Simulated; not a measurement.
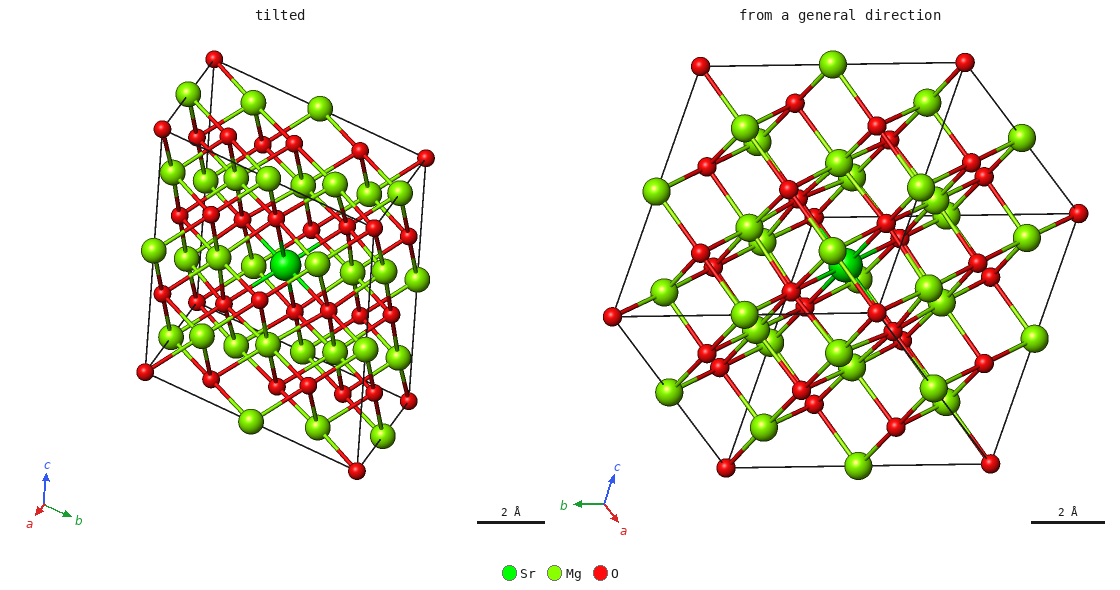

Ball-and-stick representation of a periodic structure, projected slightly off an axis and from a general direction. One supercell is framed, with atoms on its boundary repeated. The host is MgO, in a cell of 32 sites, and the cell is neutral.

**Spot the defect.**

Strontium on a magnesium site (a substitutional impurity). It is bonded to six O in an octahedral arrangement at about 2.3 Å.

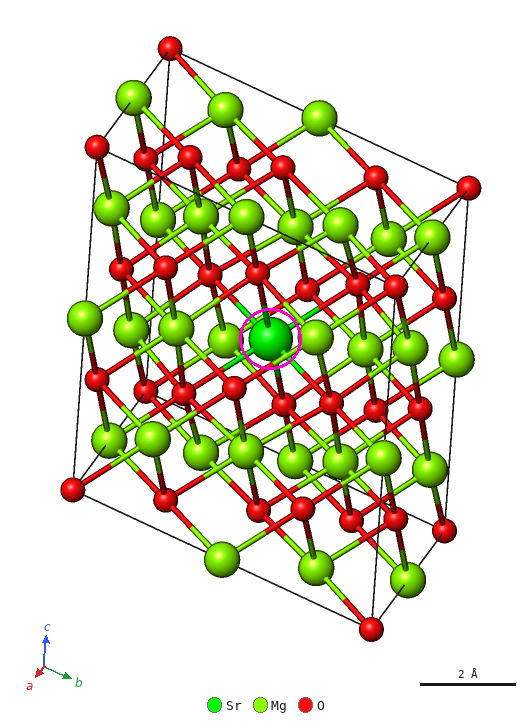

The same cell with a ring at the defect's site.

The atoms were relaxed in the host's cell with the program, DFT PBEsol, scalar-relativistic, plane waves, PAW.

Run time: the PBEsol relaxation behind this (32 atoms in its input) took 7.1 s on 8 threads of Arm Neoverse V1, with a peak memory of 0.77 GiB. The machine was shared, and the program was a development build.
